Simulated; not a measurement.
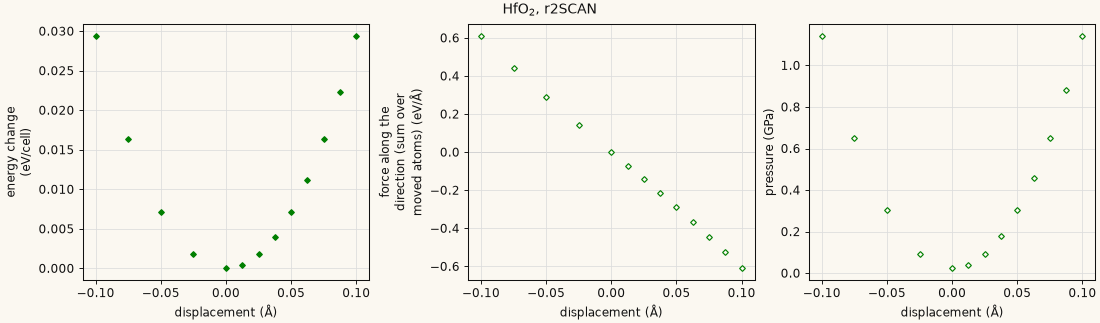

The picture above shows the energy change, force along the direction (sum over moved atoms) and pressure against displacement for HfO₂, space group Fm-3m (No. 225).

The given structure:
```xyz
3
Lattice="0.0000 2.5292 2.5292 2.5292 0.0000 2.5292 2.5292 2.5292 0.0000" Properties=species:S:1:pos:R:3 pbc="T T T"
Hf    0.0000    0.0000    0.0000
O     1.2646    1.2646    1.2646
O     3.7937    3.7937    3.7937
```

How it was computed, with an electronic-structure code: all atoms of one element of a crystal moved along a line, all else fixed, by plane-wave density functional theory with PAW datasets, free energies less that of the undisturbed cell, pressure positive in compression; scalar-relativistic. Level: r2SCAN, no spin polarisation.

wave cutoff 500 eV; k mesh 8×8×8; occupations Gaussian; smearing width 0.05 eV; k shift (0, 0, 0) (mesh steps); start relaxed; moved element O; direction (0, 1, 0) (Cartesian unit vector).

The points at displacement −0.075, −0.025, 0.05 and 0.1 follow from computed ones by symmetry.

### At which displacement is the energy change least?

The lowest computed point is at displacement 0.0000 Å (0.0000 eV/cell).

### What does the force along the direction (sum over moved atoms) do across the range?

It falls from 0.61 eV/Å at displacement −0.1000 Å to −0.61 eV/Å at 0.1000 Å, and changes sign near 0.000 Å.

Run times: 9 of the runs behind this (r2SCAN single point; inputs of 3 atoms) took 6.6 to 14 s of wall time each (median 10 s), on 1 to 2 threads of Intel Xeon Platinum 8259CL (Skylake/Cascade Lake) or Intel Xeon at 2.5 GHz (Skylake/Cascade Lake). The hosts were shared with other jobs. The program was a development build.
